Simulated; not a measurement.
Consider this structure.

```
Al
1.0
    19.28065    0.00000    0.00000
     0.00000    2.83628    0.00000
    -2.50339    0.00000   11.50090
Al
32
Direct
  0.00118 0.50000 0.95696
  0.00682 0.00000 0.75044
  0.01247 0.50000 0.54391
  0.01811 0.00000 0.33738
  0.39640 0.00000 0.21691
  0.37947 0.50000 0.83649
  0.38511 0.00000 0.62996
  0.39076 0.50000 0.42344
  0.27093 0.50000 0.23412
  0.25400 0.00000 0.85370
  0.25964 0.50000 0.64717
  0.26529 0.00000 0.44065
  0.12853 0.50000 0.87091
  0.13417 0.00000 0.66438
  0.13982 0.50000 0.45786
  0.14546 0.00000 0.25133
  0.50118 0.00000 0.95696
  0.50682 0.50000 0.75044
  0.51247 0.00000 0.54391
  0.51811 0.50000 0.33738
  0.89640 0.50000 0.21691
  0.87947 0.00000 0.83649
  0.88511 0.50000 0.62996
  0.89076 0.00000 0.42344
  0.77093 0.00000 0.23412
  0.75400 0.50000 0.85370
  0.75964 0.00000 0.64717
  0.76529 0.50000 0.44065
  0.62853 0.00000 0.87091
  0.63417 0.50000 0.66438
  0.63982 0.00000 0.45786
  0.64546 0.50000 0.25133
```

Describe what this structure looks like.

Answer. The element is aluminium. The lattice is base-centred monoclinic and the space group Cm (No. 8). The cell holds 32 atoms. The contacts within bonding distance build Al layers parallel to (001).

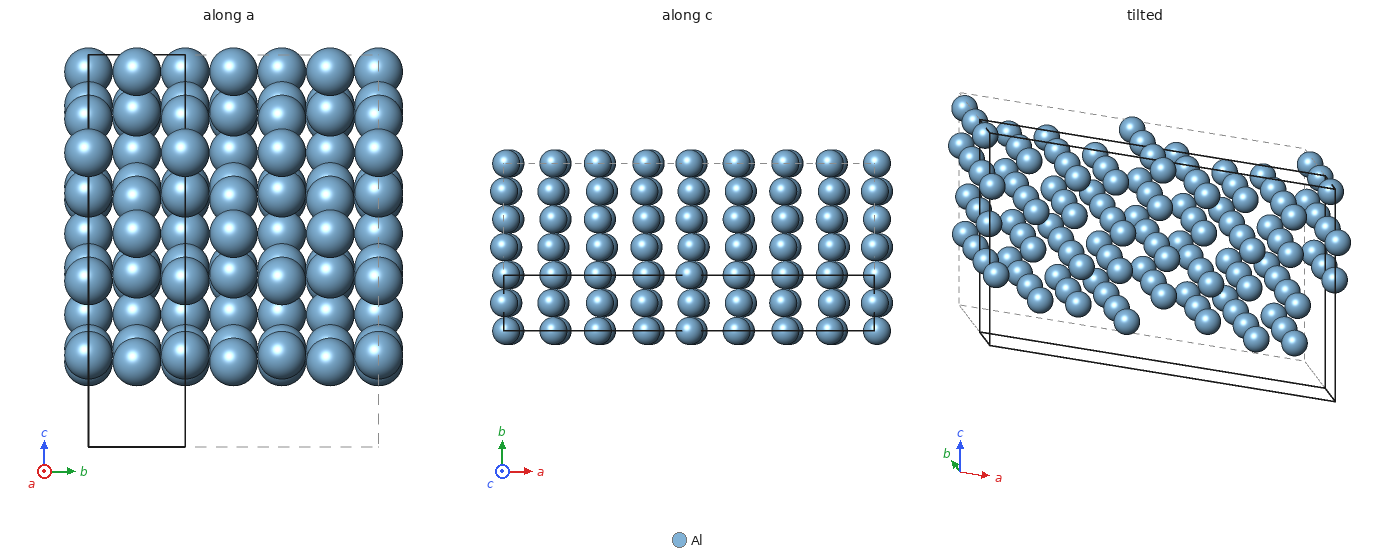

Crystal structure, spheres-only style, seen along the a axis, along the c axis and slightly off an axis. Shown are 1×3×1 repeats of the conventional unit cell, one of them outlined in solid lines.

Provenance: a structure listed in the Materials Project. The crystal was then opened or pressed together across a cut. The program was used for an electronic-structure calculation on it.

The PBEsol single point behind this (16 atoms in its input) took 41 s on 2 threads of AMD EPYC 9R45 (Zen 5), with a peak memory of 2 GiB. Command: `dft run input.yaml --threads 2 --pin off --max-ram 5120MiB --backend cpu --events-out ev --progress --plain --runs-dir out`. The host was shared, and the program was a development build.
